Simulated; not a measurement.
# Geometry relaxation, with input and output: ZnSiP2 (part 2 of 2)

ZnSiP2 (I-42d, 8 atoms in the cell); DFT r2SCAN, scalar-relativistic, plane waves, PAW, no spin polarisation; cutoff 500 eV, 8×8×8 k-mesh, Gaussian smearing of 0.02 eV. The structure derives from a Materials Project entry. It belongs to a series of runs on one base structure; here: volume × 0.94, shape and atoms relaxed.

Geometry of the input (Å; fractional positions):
```
-2.6332  2.6332  5.1289
2.6332  -2.6332  5.1289
2.6332  2.6332  -5.1289
Zn 0.0000  0.0000  0.0000
Zn 0.7500  0.2500  0.5000
Si 0.5000  0.5000  0.0000
Si 0.2500  0.7500  0.5000
P  0.3750  0.3908  0.5158
P  0.8750  0.8592  0.4842
P  0.6092  0.1250  0.9842
P  0.1408  0.6250  0.0158
```

```
basis re-selected at this cell: Δ(F+E_penalty+E_count) = -2.282e-6 eV, ΔP = +0.000 GPa vs the last step (what re-selecting the basis moved, of the pressure what is left beyond the Pulay correction that the steps carried, after the strain that the cell walked since its last selection, with what the two solves' SCF thresholds leave and, on support functions, any second-order correction that the steps lacked; it is no measure of the basis error at this ecutwfc). This SCF's stress stands 3.56e-3 GPa from its target on what of the cell is left free (relax.cell.stress_tol is 1.00e-1 GPa) and its largest allowed force component is 1.68e-5 eV/Å (relax.f_tol is 1.00e-2 eV/Å): within both
SCF converged after 5 iterations
Free energy (F): -10969.188354 eV
Harris-Foulkes:  -10969.188354 eV  (|F-HF|=6.91e-11)
Internal energy: -10969.188354 eV  (E = F + TS)
E sigma→0 (E₀):  -10969.188354 eV
Fermi energy:    8.199556 eV
--- Per-component energies (eV) ---
  E_band       = 64.787714
  E_kinetic    = 635.340556
  E_local      = -4423.045954  (includes V_loc(G=0)·N_el)
  E_nonlocal   = 1410.522091
  E_hartree    = 1869.753128
  E_xc         = -592.715374
  E_vxc        = -478.926961  (∫ρ·V_xc dr)
  E_paw        = -7033.082625  (= ΣΔE_a)
  E_vpaw       = -840.896916  (= ΣTr[D̂ρ^β])
  E_aug_tail   = -0.000105  (compensation charges beyond the density's cutoff)
  E_vtau       = 22.288927  (kinetic-family band-sum trace: ∫τ·v_τ [+ j·A + Jᵃ·Aᵃ] dr)
  E_ewald      = -2835.078600
  E_core_change = -0.881472  (= ΣΔE_core)
  E_smearing   = -0.000000  (= −TS)
  E_closure    = 0.000000  (closes the sum)
  Σ components = -10969.188354   (vs F -10969.188354, Δ=0.00e0)
--- Forces (eV/Å), atoms counted from 1 ---
  atom   1  Zn     0.00000000    -0.00000000    -0.00000000
  atom   2  Zn     0.00000000    -0.00000000    -0.00000000
  atom   3  Si     0.00000000    -0.00000000    -0.00000000
  atom   4  Si     0.00000000    -0.00000000    -0.00000000
  atom   5  P      0.00001678     0.00000000     0.00000000
  atom   6  P     -0.00001678     0.00000000     0.00000000
  atom   7  P     -0.00000000    -0.00001678     0.00000000
  atom   8  P     -0.00000000     0.00001678     0.00000000
  max |Σ_I F_I| component: 7.46e-17 eV/Å
--- Stress (GPa, compression-positive) ---
        6.625862       0.000000      -0.000000
       -0.000000       6.625862       0.000000
       -0.000000       0.000000       6.620520
  P = ⅓ Tr σ = 6.6241 GPa (66.241 kbar)
--- Band table (eV; the first three rows and the last of 59) ---
  k-point 0: bands = ["-6.6145", "-3.3226", "-3.3163", "-3.3163", "-1.6881", "0.2520", "0.3293", "0.3368", "0.3368", "0.4941", "0.4954", "0.5466", "0.6669", "0.6790", "0.6790", "0.8225", "2.2669", "2.6894", "2.6894", "3.0479", "3.5996", "4.8212", "4.8212", "7.3641", "7.3641", "7.4955", "8.9036", "9.5812", "11.1253", "11.1253", "11.2280", "11.2285", "12.6648", "12.6648"]
  k-point 1: bands = ["-6.4907", "-3.5774", "-3.4589", "-3.3280", "-1.4721", "0.1686", "0.2651", "0.3302", "0.3571", "0.4565", "0.4616", "0.5532", "0.6154", "0.6904", "0.7345", "0.9178", "2.1640", "2.7839", "2.8054", "3.4167", "3.6442", "4.6902", "5.0611", "6.4714", "7.0488", "7.3124", "9.2585", "10.4498", "11.0620", "11.1548", "11.4996", "11.9492", "12.2613", "12.4257"]
  k-point 2: bands = ["-6.1367", "-4.0656", "-3.7429", "-3.4127", "-1.0505", "-0.0125", "0.2691", "0.3259", "0.3806", "0.3979", "0.4097", "0.5468", "0.5941", "0.6725", "0.7491", "0.8084", "1.8748", "2.5626", "3.6302", "3.9116", "4.1826", "4.8629", "5.2696", "5.7326", "6.2076", "7.1527", "9.7118", "10.9723", "11.0383", "11.6340", "11.7946", "12.1062", "12.7334", "12.8249"]
  k-point 58: bands = ["-5.5147", "-5.5147", "-3.3711", "-3.3711", "-0.4029", "-0.4029", "0.2997", "0.2997", "0.3925", "0.3925", "0.4827", "0.4827", "0.5990", "0.5990", "0.8811", "0.8811", "3.3333", "3.3333", "3.4842", "3.4842", "5.1757", "5.1757", "5.4078", "5.4078", "6.1778", "6.1778", "9.1408", "9.1408", "9.3884", "9.3884", "10.2662", "10.2662", "11.7879", "11.7879"]
--- Relaxed structure (3 steps of the walk, 3 accepted, 1 SCFs on fresh bases) ---
  F+E_penalty+E_count = -10969.18835444 eV   max|allowed force component| = 1.678e-5 eV/Å   (the final SCF, on the basis selected at the relaxed cell)
  cell:  # Å, volume = 142.2538 Å³
    - [-2.6328789697381048, 2.6328789697381048, 5.130292508717822]
    - [2.6328789697381048, -2.6328789697381048, 5.130292508717822]
    - [2.6328789697381048, 2.6328789697381048, -5.130292508717822]
  atoms:
    - { symbol: Zn, position: [2.481216322540231e-35, 1.029348318787655e-20, 1.0293483187876563e-20] }
    - { symbol: Zn, position: [0.7499999999999999, 0.25000000000000006, 0.49999999999999994] }
    - { symbol: Si, position: [0.5, 0.5, 6.743386939013325e-21] }
    - { symbol: Si, position: [0.25000000000000006, 0.7499999999999999, 0.49999999999999994] }
    - { symbol: P, position: [0.37499999999999994, 0.38977548345217405, 0.514775483452174] }
    - { symbol: P, position: [0.875, 0.8602245165478258, 0.48522451654782583] }
    - { symbol: P, position: [0.6102245165478257, 0.125, 0.9852245165478257] }
    - { symbol: P, position: [0.1397754834521741, 0.6249999999999999, 0.014775483452174137] }
```

Trajectory as extended XYZ (Å, eV, eV/Å), 4 frames, from step=1 to step=4:
```
8
Lattice="-2.6332 2.6332 5.1289 2.6332 -2.6332 5.1289 2.6332 2.6332 -5.1289" Properties=species:S:1:pos:R:3:forces:R:3 step=1 energy=-10969.18749 pressure_GPa=6.69
Zn    0.0000    0.0000    0.0000    0.0000   0.0000   0.0000
Zn    0.0000    2.6332    2.5645    0.0000   0.0000   0.0000
Si    0.0000    0.0000    5.1289    0.0000   0.0000   0.0000
Si    2.6332    0.0000    2.5645    0.0000   0.0000   0.0000
P     1.3998    1.3166    1.2822   -0.0804   0.0000   0.0000
P     1.2334    1.3166    6.4112    0.0804   0.0000   0.0000
P     1.3166    3.8667   -1.2822    0.0000   0.0804   0.0000
P     1.3166   -1.2334    3.8467    0.0000  -0.0804   0.0000
8
Lattice="-2.6338 2.6338 5.1267 2.6338 -2.6338 5.1267 2.6338 2.6338 -5.1267" Properties=species:S:1:pos:R:3:forces:R:3 step=2 energy=-10969.18823 pressure_GPa=6.65
Zn    0.0000    0.0000    0.0000    0.0000   0.0000   0.0000
Zn    0.0000    2.6338    2.5634    0.0000   0.0000   0.0000
Si    0.0000    0.0000    5.1267    0.0000   0.0000   0.0000
Si    2.6338    0.0000    2.5634    0.0000   0.0000   0.0000
P     1.3967    1.3169    1.2817   -0.0273   0.0000   0.0000
P     1.2371    1.3169    6.4084    0.0273   0.0000   0.0000
P     1.3169    3.8709   -1.2817    0.0000   0.0273   0.0000
P     1.3169   -1.2371    3.8450    0.0000  -0.0273   0.0000
8
Lattice="-2.6329 2.6329 5.1303 2.6329 -2.6329 5.1303 2.6329 2.6329 -5.1303" Properties=species:S:1:pos:R:3:forces:R:3 step=3 energy=-10969.18835 pressure_GPa=6.62
Zn    0.0000    0.0000    0.0000    0.0000   0.0000   0.0000
Zn    0.0000    2.6329    2.5651    0.0000   0.0000   0.0000
Si    0.0000    0.0000    5.1303    0.0000   0.0000   0.0000
Si    2.6329    0.0000    2.5651    0.0000   0.0000   0.0000
P     1.3942    1.3164    1.2826    0.0000   0.0000   0.0000
P     1.2386    1.3164    6.4129    0.0000   0.0000   0.0000
P     1.3164    3.8715   -1.2826    0.0000   0.0000   0.0000
P     1.3164   -1.2386    3.8477    0.0000   0.0000   0.0000
8
Lattice="-2.6329 2.6329 5.1303 2.6329 -2.6329 5.1303 2.6329 2.6329 -5.1303" Properties=species:S:1:pos:R:3:forces:R:3 step=4 energy=-10969.18835 pressure_GPa=6.62
Zn    0.0000    0.0000    0.0000    0.0000   0.0000   0.0000
Zn    0.0000    2.6329    2.5651    0.0000   0.0000   0.0000
Si    0.0000    0.0000    5.1303    0.0000   0.0000   0.0000
Si    2.6329    0.0000    2.5651    0.0000   0.0000   0.0000
P     1.3942    1.3164    1.2826    0.0000   0.0000   0.0000
P     1.2386    1.3164    6.4129    0.0000   0.0000   0.0000
P     1.3164    3.8715   -1.2826    0.0000   0.0000   0.0000
P     1.3164   -1.2386    3.8477    0.0000   0.0000   0.0000
```

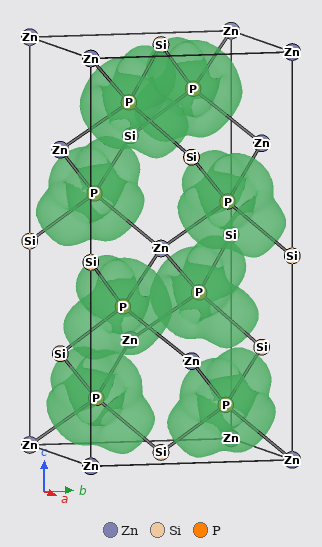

Isosurface of the electron localisation function at 0.7 (green), seen slightly off an axis. Only the valence region is drawn (cores and ρ < 0.01 e/Å³ removed). Sticks mark near contacts. The outline is the cell set on symmetry axes. Zn–P (2.31 Å): the ELF is about 0.65 at the midpoint. In a PAW calculation such maps are meaningful between the atoms, not at the nuclei.

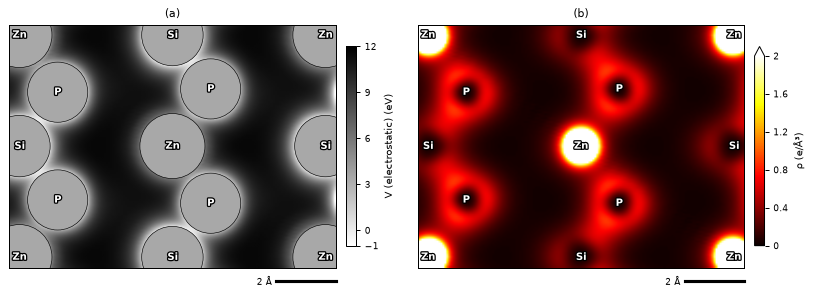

(a) electrostatic potential (local pseudopotential plus Hartree) felt by an electron; (b) valence pseudo-density on the (11̄0) plane of the conventional cell. Grey discs, where drawn, cover atomic cores. Atoms in the plane: Zn, Si and P. Si–P (2.22 Å): ρ is about 0.74 e/Å³ halfway. Zn–P (2.31 Å): ρ is about 0.55 e/Å³ halfway. Away from the nuclei the density in this plane falls to 0.02 e/Å³ at its lowest. Outside the cores the potential energy rises away from the atoms and is highest about 2.2 Å from the nearest atoms; outside the discs it spans about 12 eV, and its zero is arbitrary.

Results in brief:

| quantity | value |
| --- | --- |
| outcome | converged |
| space group (tolerance 0.01 Å) | I-42d (122) |
| electrons treated | 52 |
| free energy | −10969.1884 eV |
| Fermi energy | 8.200 eV |
| gap on the k-point mesh | 1.41 eV |
| pressure | 6.62 GPa |
| final volume | 142.25 Å³ |
| largest force (length of the vector) at the end | under 0.001 eV/Å |
| final cell | a = 6.339 Å, b = 6.339 Å, c = 6.339 Å, α = 130.92°, β = 130.92°, γ = 71.94° |
| wall time | 2.1 min (CPU time 4 min) |
| peak memory | 0.99 GiB |

Notes:

The cell is under a pressure of 6.6 GPa at this level, so it is not at its volume of zero pressure.

Hardware used: 2 threads of Intel Xeon Platinum 8488C (Sapphire Rapids). The host was shared with other jobs. The program was a development build.
